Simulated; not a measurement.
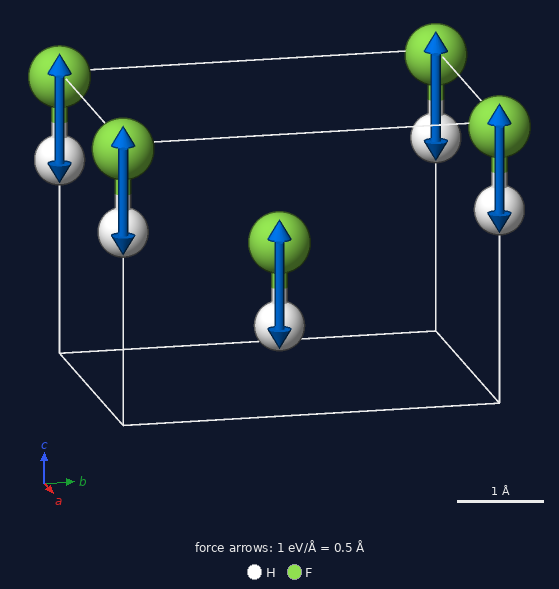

A changed version of a symmetric starting cell of HF (made from another compound by putting F in place of Cl), with the computed forces as blue arrows. Besides, all lengths are scaled by −1.8 % (volume −5.3 %). Style: ball-and-stick. Shown: the conventional cell (2 times the calculation's cell), slightly off an axis. Lengths and directions refer to the drawn axes.

Method: DFT PBEsol, scalar-relativistic, plane waves, PAW. Set-up: plane-wave cutoff 420 eV; k-point mesh 10 × 10 × 10; occupations gaussian; smearing width 0.02 eV; no spin polarisation.

> Describe the distortion and the response.

The atoms keep their fractional coordinates. No relaxation follows. The starting cell wasn't computed here and needn't be at equilibrium, so pressure and forces aren't due to the change alone. The pressure is −6.8 GPa (not all of it need come from the change, since the unchanged cell can be under pressure at this level too). The principal stresses (compression positive) are −0.2 GPa along a, −1.4 GPa along b, −18.7 GPa along c. The largest forces, 2.6 eV/Å, act on H and F; on the F atom it points along −c. Some distances before and after: F–H 1.021 → 1.003 Å. The space group stays Imm2 (No. 44).

Cost: the PBEsol single point behind this (2 atoms in its input) took 6.3 s of wall time on one thread (processor not recorded). Command: `dft run input.yaml --threads 1 --pin off --max-ram 1331MiB --backend cpu --events-out ev --progress --plain --runs-dir out`. The program was a development build.
